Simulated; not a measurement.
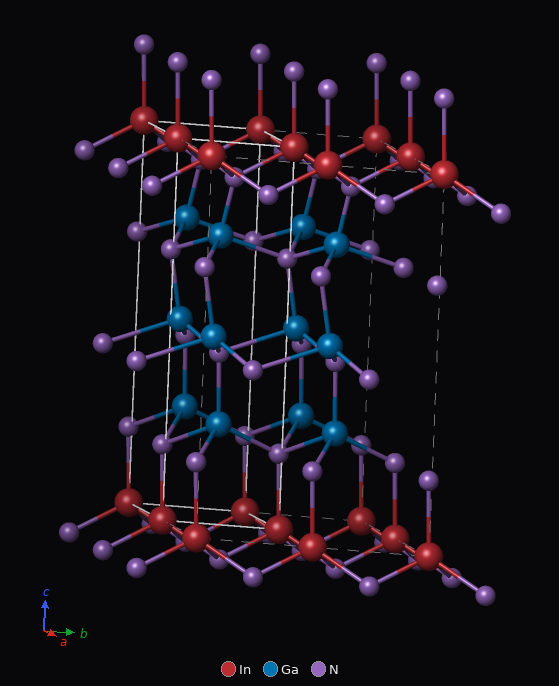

An orthographic ball-and-stick view of the structure, slightly off an axis. One unit cell is drawn solid; the view covers 2×2×1 cells. A few atoms beyond the faces are included.

InGa₃N₄, a = 3.06 Å, b = 3.17 Å, c = 10.72 Å, α = 89.82°, β = 82.47°, γ = 64.00°.

Calculation details: DFT r2SCAN, scalar-relativistic, plane waves, PAW; plane waves up to 500 eV, k-points about 0.20 Å⁻¹ apart, Gaussian smearing of 0.05 eV, no spin polarisation.

Is the electronic structure metallic or gapped?

Answer. A semiconductor at this level, with a gap of 1.15 eV on the k-mesh (the true edges may lie between mesh points, so the gap can be somewhat smaller).

What is the computed pressure?

Answer. The computed pressure is 24.2 GPa (compressed: it would expand). The stress isn't hydrostatic: its largest component is 35.8 GPa in size.

The structure comes from a structure listed in the Materials Project. The cell was then strained or its atoms displaced on purpose. A calculation with the program used it as input.

At this level of theory the run's own cell isn't at rest (compressed, at 24 GPa and forces up to 6.8 eV/Å), so its distances can differ from those at equilibrium, the more so the softer the solid.

Cost: the r2SCAN single point behind this (8 atoms in its input) took 39 s on 2 threads of AMD EPYC 9R45 (Zen 5), with a peak memory of 1.4 GiB. Command: `dft run input.yaml --threads 2 --pin off --max-ram 5120MiB --backend cpu --events-out ev --progress --plain --runs-dir out`. The host was shared, and the program was a development build.
